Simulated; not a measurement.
A point defect in AlN. A set of calculations on one system.

Supercell: a = 9.27 Å, b = 9.27 Å, c = 9.27 Å, α = 60.00°, β = 60.00°, γ = 60.00°.

These are results of an electronic-structure code, DFT PBE, scalar-relativistic, plane waves, PAW, not measurements.

Core electrons are frozen (PAW), so the maps are meaningful between the atoms, not at the nuclei.

Part 1: The defect

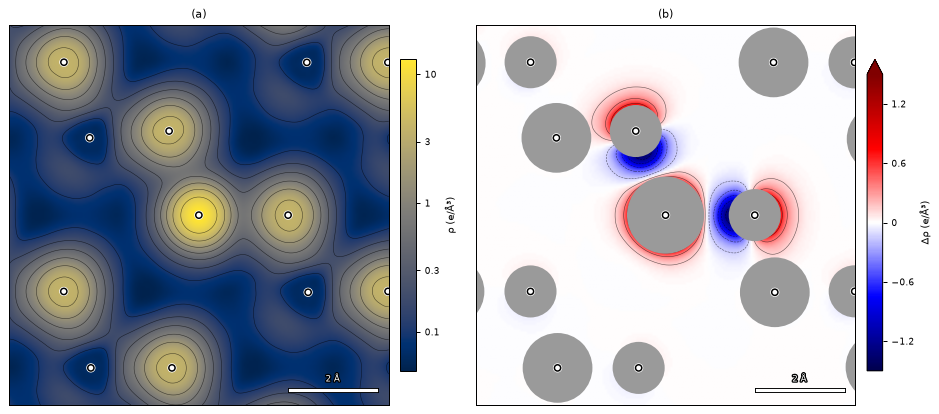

A point defect in AlN, in a 54-site supercell (relaxed): (a) valence pseudo-density and (b) its difference from the perfect crystal, on a plane through the defect site (centre) and two of its neighbours; periodic copies of the defect may show near the edges. Circles mark nuclei; grey discs cover the cores in (b).

Host space group F-43m; k mesh 2×2×2, Gaussian smearing of 0.05 eV; spin-polarised. The host cell comes from a database of computed structures, not from a measurement. Periodic copies of the defect are only 9.3 Å apart, so its states may overlap. The defect started at one place with small seeded moments; other sites and spin states weren't tried.

Q: Which defect is it: interstitial H, In on an aluminium site or interstitial Li?

A: In on an aluminium site: the site holds an atom whose density differs from that of its host twins. Counted by group, the number of valence electrons is unchanged (the map also holds the semicore shells that the PAW files keep).

Part 2: States near the Fermi level

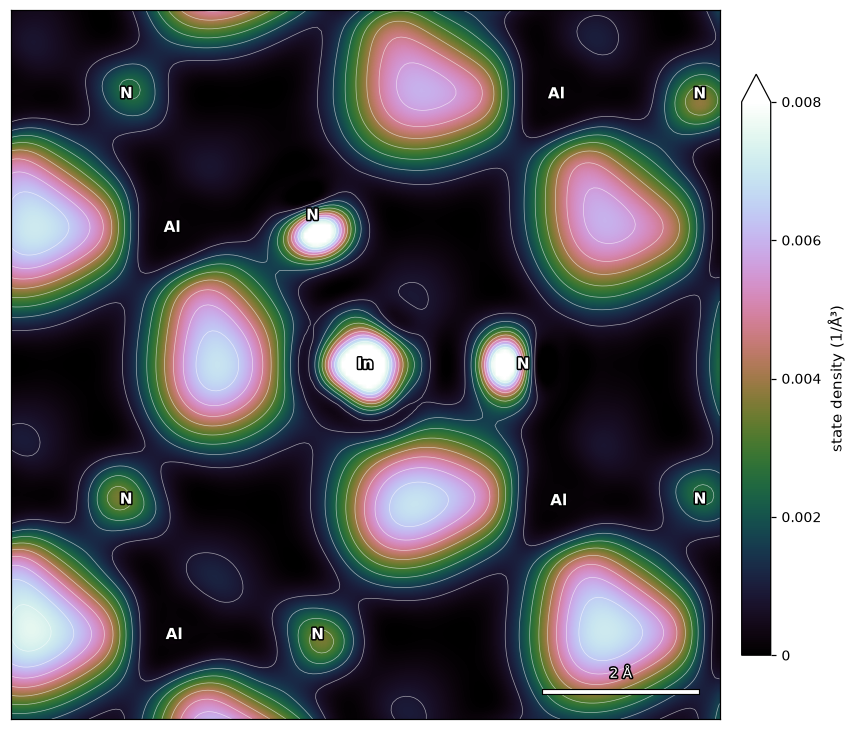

In on an aluminium site in AlN (54-site supercell, relaxed). Density of the Kohn–Sham states between +1.60 and +2.21 eV from the Fermi level (set midway between the highest filled and lowest empty level), scaled to one electron: a map on a plane through the defect site (centre) and two of its neighbours; periodic copies of the defect may show near the edges.

Q: Describe this state.

A: The state is spread over much of the cell: about 15 % lies on the five atoms within 2.1 Å of the site, out of 54. Shares are sums over atomic cells sized by the Bader volumes. Projected on a minimal set of atomic orbitals, a measure other than the cells, its character is Al 3p (55 %), N 2s (30 %) and Al 3s (10 %). The window holds 0.8 one-electron states a cell. The perfect supercell's gap on this k mesh is 3.3 eV (semilocal functionals narrow gaps, and a coarse mesh can miss the band edges).

Part 3: Changing the charge

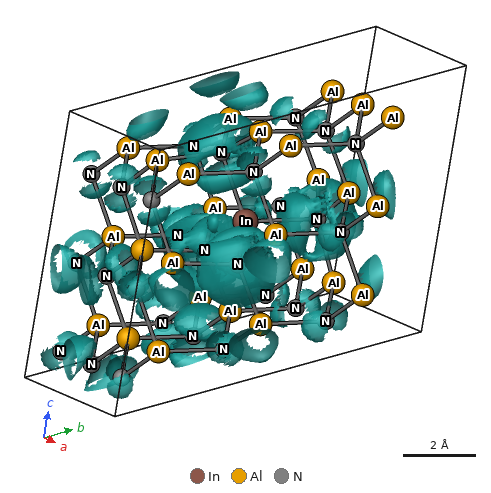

In on an aluminium site in AlN (54-site supercell, charge +1 at the neutral defect's positions). Change of density from the neutral defect, for each electron removed, positive where density is lost: teal surfaces at +0.004, none at −0.004 1/Å³, in the supercell (defect at the centre) seen slightly off an axis (the regions close to the nuclei are left out). Cores are masked to 0.9 Å (In), 0.8 Å (Al) and 0.6 Å (N).

Host space group F-43m; k mesh 2×2×2, Gaussian smearing of 0.05 eV; spin-polarised; the charge is compensated by a uniform background, with no correction for the cell's size. The host cell comes from a database of computed structures, not from a measurement. Periodic copies of the defect are only 9.3 Å apart, so its states may overlap. The defect started at one place with small seeded moments; other sites and spin states weren't tried.

Q: Does the defect hold the charge?

A: The map is the change of the whole density, so it holds the host's screening as well as the carrier: under 10 % of it stands above the even share that like atoms far from the site hold, and about 25 % lies on the five atoms within 2.1 Å of the site, out of 54. The largest shares are on four N atoms 2.1 Å from the site (20 % together).
- Shares are sums over atomic cells sized by the Bader volumes.
- Neither charge state keeps a moment in this calculation; in the one with an odd electron count both spins share partly filled bands, which isn't shown to be the ground state.
- The charged cell has no gap at its Fermi level and the moment changes by less than the charge: the charge is exchanged largely with partly filled bands or levels, so in this small cell it isn't a clean charge state of the defect, whatever the isolated defect does.

Run times: 2.8 min (neutral defect), 1.9 s (perfect supercell), 13 s (state densities) and 2.9 min (charged defect), on 4 threads of Intel(R) Xeon(R) 6975P-C (Granite Rapids), with other jobs on the host.
